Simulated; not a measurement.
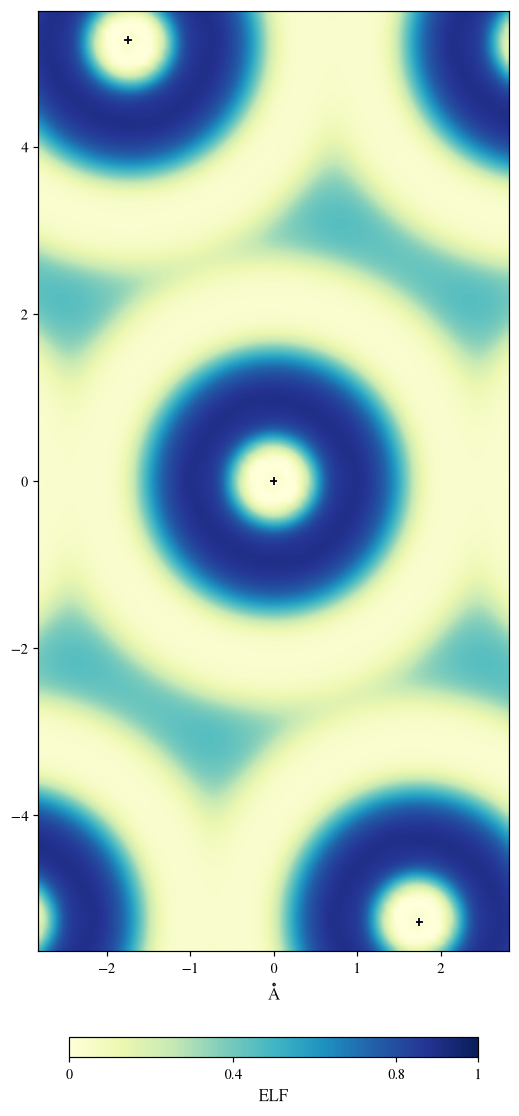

The electron localisation function on a plane through atoms (crosses mark nuclei in the plane).

Theory: DFT r2SCAN, scalar-relativistic, plane waves, PAW.

Candidates:
A. TiS2, a = 3.36 Å, b = 3.36 Å, c = 5.52 Å, α = 90.00°, β = 90.00°, γ = 120.00°. Space group P-3m1; computed pressure about 3 GPa in this cell; the program warned that a starting moment wasn't kept; spin-polarised, but the moments vanished.
B. Cs, a = 4.93 Å, b = 5.47 Å, c = 5.56 Å, α = 107.62°, β = 108.29°, γ = 106.35°. Space group P-1; a cell that goes back to a database of computed crystals (as listed there, or changed since), not necessarily the ambient phase; computed without spin polarisation.

Question: Which candidate gave the map?

Answer: Candidate B: Cs on the (010) plane of the conventional cell, which holds Cs. Cs–Cs (5.56 Å): the ELF is about 0.15 at the midpoint (no localised pair shows between them).

Wall-clock times: r2SCAN relaxation, 91 s; r2SCAN single point (3 atoms), 2.5 min. They ran on one thread of Arm Neoverse V1. Each time covers all that its run computed. The hosts were shared, so the times are rough. The program was a development build.
